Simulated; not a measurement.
The input:

```yaml
crystal:
  lattice:
    - [0.0, 2.96366, 2.96366]
    - [2.96366, 0.0, 2.96366]
    - [2.96366, 2.96366, 0.0]
  atoms:
    - { symbol: Pb, position: [0.0, 0.0, 0.0] }
    - { symbol: F, position: [0.75, 0.75, 0.75] }
    - { symbol: F, position: [0.25, 0.25, 0.25] }
hamiltonian:
  xc: lda
  pseudopotentials: { kind: paw }
kpoints:
  mp_grid: { grid: [8, 8, 8] }
  band_path:
    path:
      - [[0.0, 0.0, 0.0], [0.5, 0.0, 0.5], [0.5, 0.25, 0.75], [0.375, 0.375, 0.75], [0.0, 0.0, 0.0], [0.5, 0.5, 0.5], [0.625, 0.25, 0.625], [0.5, 0.25, 0.75], [0.5, 0.5, 0.5], [0.375, 0.375, 0.75]]
      - [[0.625, 0.25, 0.625], [0.5, 0.0, 0.5]]
    npoints: 14
scf:
  occupations: { method: fermi_dirac, width: 0.05 }
  n_extra_bands: 7
output:
  forces: true
  stress: true
  eigenvalues: true
  fatbands: true
  write_density: true
  write_potential: true
  elf: true
  volumetric_format: npy
```

System: fluorite-type PbF₂, space group Fm-3m (No. 225), 3 atoms in the primitive cell.

Method: LDA, built-in PAW, no spin polarisation, no spin-orbit coupling, 8×8×8 k mesh, 420 eV cutoff.

What does the calculation give for the electronic structure? The path is Γ–X–W–K–Γ–L–U–W–L–K|U–X.

An insulator. The gap along this path is 4.26 eV and indirect, from the valence-band top at W to the conduction-band bottom at X; the smallest direct gap is 4.42 eV, at X. At L the top valence band lies only 0.02 eV lower. The top valence level at W is a single band, not degenerate (spin aside). The top valence band spans 2.0 eV and the lowest conduction band 2.3 eV. The direct gaps are 5.92 eV at W, 5.21 eV at K and 5.21 eV at U.

Spin-orbit coupling is left out, which matters for Pb. The PAW data sets were made with another functional. The cell is at −5 GPa in this functional.

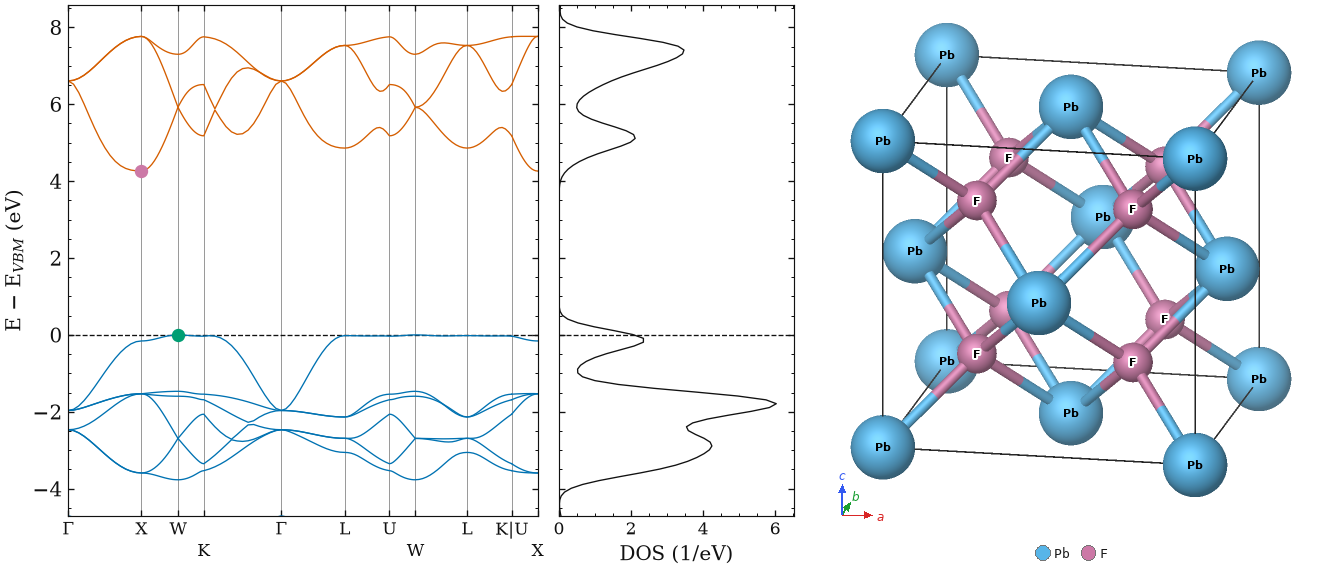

Band structure and density of states, beside the structure. Energies are counted from the top of the valence band. The DOS curve is built from the levels of the k mesh with Gaussians 0.55 eV wide, which also blur the band edges; ripples of that width can come from the mesh.

Timing: the LDA band structure behind this (3 atoms in its input) took 5.4 s on 2 threads of AMD EPYC 7R43 (Zen 3), with a peak memory of 0.38 GiB. Launch command: `dft run input.yaml --threads 2 --pin off --max-ram 5632MiB --backend cpu --events-out ev --progress --plain --runs-dir out`. The host was shared with other jobs. The program was a development build.
